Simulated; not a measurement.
## Electronic structure of Te2Mo in real space

```
CELL_PARAMETERS angstrom
6.33000 0.00000 0.00000
0.00000 3.46900 0.00000
-0.94679 0.00000 13.82762
ATOMIC_POSITIONS crystal
Te 0.94370 0.75000 0.60450
Te 0.05630 0.25000 0.39550
Te 0.90300 0.25000 0.85140
Te 0.09700 0.75000 0.14860
Te 0.41120 0.75000 0.89550
Te 0.58880 0.25000 0.10450
Te 0.44320 0.25000 0.64840
Te 0.55680 0.75000 0.35160
Mo 0.81670 0.75000 0.99260
Mo 0.18330 0.25000 0.00740
Mo 0.68190 0.25000 0.49340
Mo 0.31810 0.75000 0.50660
```

Space group P2₁/m; not relaxed (largest force 0.5 eV/Å); computed pressure about 9 GPa in this cell.

Theory: Kohn-Sham DFT of a periodic cell, BLYP, built-in PAW.

Core electrons are frozen (PAW), and the valence fields are smoothed inside the atomic spheres.

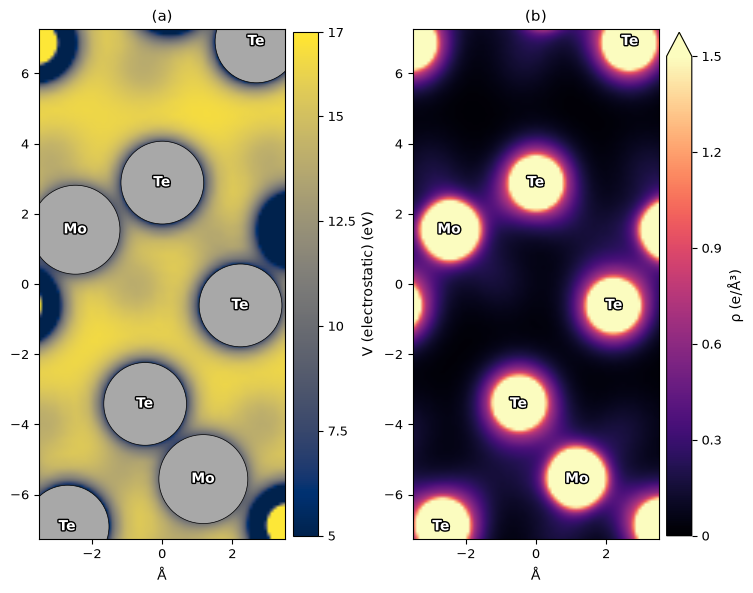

Figure 1. (a) electrostatic potential (local pseudopotential plus Hartree) felt by an electron; (b) valence electron density on the (010) plane of the conventional cell. Grey discs cover the atomic cores in the potential map.

**What do the fields say about this system?**

- Atoms in the plane: Te and Mo.
- Te–Mo (2.71 Å): the density is about 0.43 e/Å³ at the midpoint.
- Te–Mo (2.82 Å): the density is about 0.4 e/Å³ at the midpoint.
- Between the atoms the lowest density in this plane is 0.01 e/Å³.
- Outside the cores the potential energy rises away from the atoms and is highest about 2.4 Å from the nearest atoms; its zero is arbitrary.

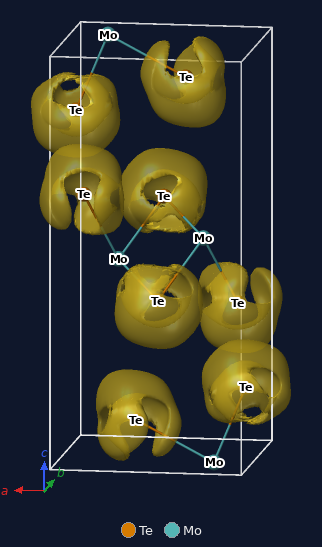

Figure 2. Isosurface of the ELF at 0.55 (yellow), seen at an oblique angle. Core shells and regions of very low density are left out. Sticks mark near contacts.

**Identify the bonds, lone pairs and shells in this picture.**

At this value the surface marks out eight regions wrapped around Te (the valence shell of each), counted in one cell of 12 atoms. Regions shared between cells count once. Profiles from the grid: Te–Mo (2.70 Å): the ELF is about 0.50 at the midpoint. Te–Mo (2.79 Å): the ELF is about 0.55 at the midpoint.

**Metal or insulator at this level of theory?**

It has no gap at the Fermi level in this calculation; for some compounds with open d or f shells that is a failure of the functional, or of the magnetic order tried, and not a property.

Cost: the BLYP band structure behind this (12 atoms in its input) took 36 s (wall time) on 4 threads of Arm Neoverse V2, with a peak memory of 2.5 GiB. Command: `dft run input.yaml --threads 4 --pin off --max-ram 11264MiB --backend cpu --events-out ev --progress --plain --runs-dir out`. The host was shared, and the program was a development build.
